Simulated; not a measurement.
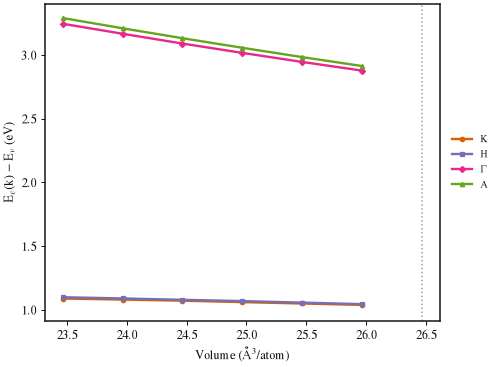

Lowest conduction level at each named k point, counted from the valence-band top at Γ. One run is left out (dotted line).

System: MoTe₂, space group P6_3/mmc (No. 194), 6 atoms in the cell. The cell is scaled at fixed shape and fractional positions. At 24.96 Å³/atom, a = 3.518 Å, c = 13.974 Å (hexagonal axes). Method: r2SCAN with D4 dispersion, built-in PAW, no spin polarisation, no spin-orbit coupling, 9×9×2 k mesh, 500 eV cutoff, Fermi-Dirac smearing of 0.05 eV.

| volume | K (eV) | H (eV) | Γ (eV) | A (eV) | pressure (GPa) |
| --- | --- | --- | --- | --- | --- |
| 23.47 Å³/atom | 1.09 | 1.10 | 3.24 | 3.29 | 8.7 |
| 23.97 Å³/atom | 1.08 | 1.09 | 3.17 | 3.21 | 5.9 |
| 24.47 Å³/atom | 1.07 | 1.08 | 3.09 | 3.13 | 3.4 |
| 24.96 Å³/atom | 1.06 | 1.07 | 3.02 | 3.06 | 1.2 |
| 25.46 Å³/atom | 1.05 | 1.06 | 2.95 | 2.98 | −0.9 |
| 25.96 Å³/atom | 1.04 | 1.04 | 2.88 | 2.91 | −2.7 |

Q: Fill in the row for 26.46 Å³/atom.

A: Fits through the other points against the logarithm of the volume give 1.03 eV at K, 1.04 eV at H, 2.81 eV at Γ and 2.84 eV at A (straight lines). The run itself gives 1.03, 1.03, 2.81 and 2.84 eV, within 0.01 eV of the estimates.

The smallest gap over all k points computed is 0.86, 0.87, 0.88, 0.89, 0.90, 0.91 and 0.91 eV in turn; it lies up to 0.23 eV under the lowest value plotted. Spin-orbit coupling is left out, which matters for Te and Mo. The PAW data sets were made with another functional. LDA, GGA and most meta-GGA functionals understate gaps. A mesh with an odd division misses points of the zone boundary, where a smaller gap can lie.

Time and hardware: 6 timed runs behind this (r2SCAN+D4 single point; inputs of 6 atoms) took 5.5 to 7.4 s of wall time each (median 5.8 s), on 2 threads of Intel Xeon Platinum 8581C (Emerald Rapids). Launch command: `dft run input.yaml --threads 2 --pin off --max-ram 5120MiB --backend cpu --events-out ev --progress --plain --runs-dir out`. The hosts were shared, so the times are rough. The program was a development build.
